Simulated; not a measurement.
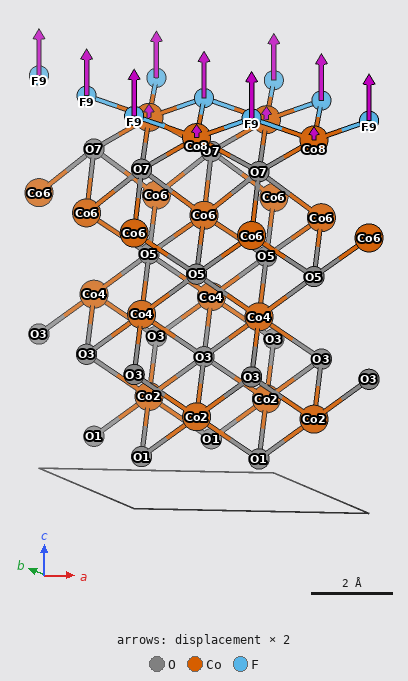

A constrained relaxation of a slab of composition Co4O4F (cut from the Fm-3m phase). The starting structure is drawn; purple arrows show the displacements, magnified 2 times.

Style: ball-and-stick. Shown: the 2 × 2 repeat of the cell, outlined in the plane, without the vacuum, slightly off an axis.

Case: F put at a hollow Co-O site. The slab is the (1 1 1) face of CoO with F on it. 4 atoms are held fixed.

These are results of DFT PBEsol, scalar-relativistic, plane waves, PAW, not measurements. Settings: plane-wave cutoff 420 eV; k-point mesh 12 × 12 × 1; occupations gaussian; smearing width 0.1 eV; collinear spin; dipole correction; atoms relaxed in a fixed cell; force threshold 0.03 eV/Å; at most 70 steps.

Atoms of which element are displaced furthest, and by how much?

Answer. Fluorine: up to 0.60 Å, against 0.18 Å for cobalt.

What did the optimiser do to the structure, and how much energy did it gain?

Answer. After 8 geometry steps the energy has fallen by 0.934 eV per cell of the calculation. The largest force component left free by the constraints goes from 3.7 to 0.01 eV/Å. The largest move is that of F9, 0.60 Å along the normal (+c). By element the largest moves are F 0.60 Å, Co 0.18 Å, O 0.04 Å. The cell doesn't change. Some distances before and after: Co8–F9 1.832 → 2.030 Å, O7–Co8 1.972 → 2.087 Å, Co6–O7 2.140 → 2.093 Å, O5–Co6 2.066 → 2.103 Å. Among the angles between lasting bonds that change: Co8–F9–Co8 107.1° → 93.1°, F9–Co8–F9 107.1° → 93.1°, O7–Co8–F9 77.7° → 88.5°. The run may lie on a higher electronic state than the lowest, so the end point isn't shown to be the ground-state structure. Cost: 7.3 min on 2 threads of Arm Neoverse V1 (shared host), peak memory 0.75 GiB.

Limits of the set-up: the periodic images lie only 2.9 Å apart, so the values are limited by the cell's size.
